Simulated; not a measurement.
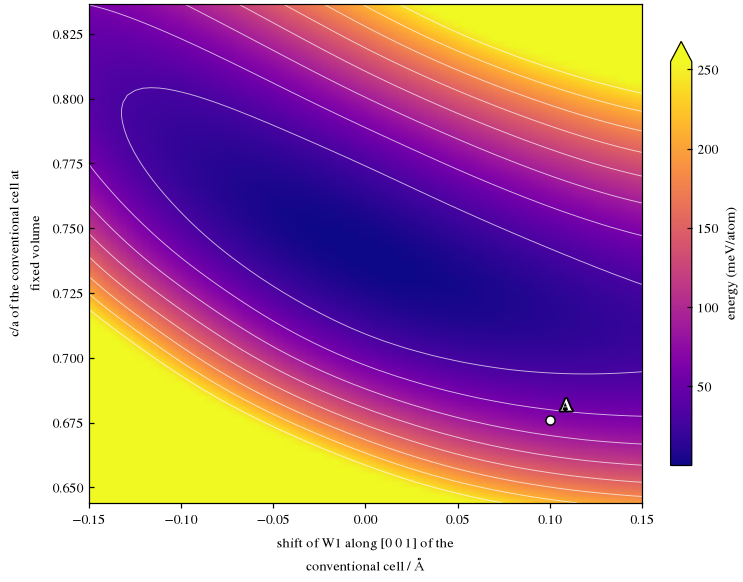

WO3 (P4/nmm, No. 129; 8 atoms in the cell). The energy is mapped over a free internal coordinate and the cell. First axis: shift of W1 along [0 0 1] of the conventional cell, Cartesian (0 0 1), its symmetry partners moved as symmetry demands (measured in the relaxed cell). Second axis: c/a of the conventional cell at fixed volume. Nothing is relaxed (all other coordinates fixed). Grid: 7 × 7 points. Points are written as (first, second). All energies are given in meV/atom relative to the lowest grid point. The calculation used an electronic-structure code, DFT PBEsol, scalar-relativistic, plane waves, PAW. Settings: cutoff 520 eV, k-mesh 6×6×8 in the order of the run's cell vectors, gaussian smearing 0.05 eV, no spin polarisation.

The picture shows a smooth colour map with a few white contour lines, one colour for all values above the top of the scale, the point A. Between grid points the surface is interpolated.

Question: Is A at rest? If not, where is it pushed?

Answer: A, at (0.10 Å, 0.676), is not a stationary point. The computed force is 270 meV/atom for each Å towards larger values of the first coordinate and 3100 meV/atom for each unit towards larger values of the second coordinate.

PAW datasets: the set soft_1.

Cost: the run behind this (8 atoms in its input) took 17 min of wall time on 2 threads of Arm Neoverse N1. The command was `dft run input.yaml --threads 2 --pin off --max-ram 4096MiB --backend cpu --events-out ev --progress --plain --runs-dir out`. The host was shared, so the time is rough. The program was a development build.
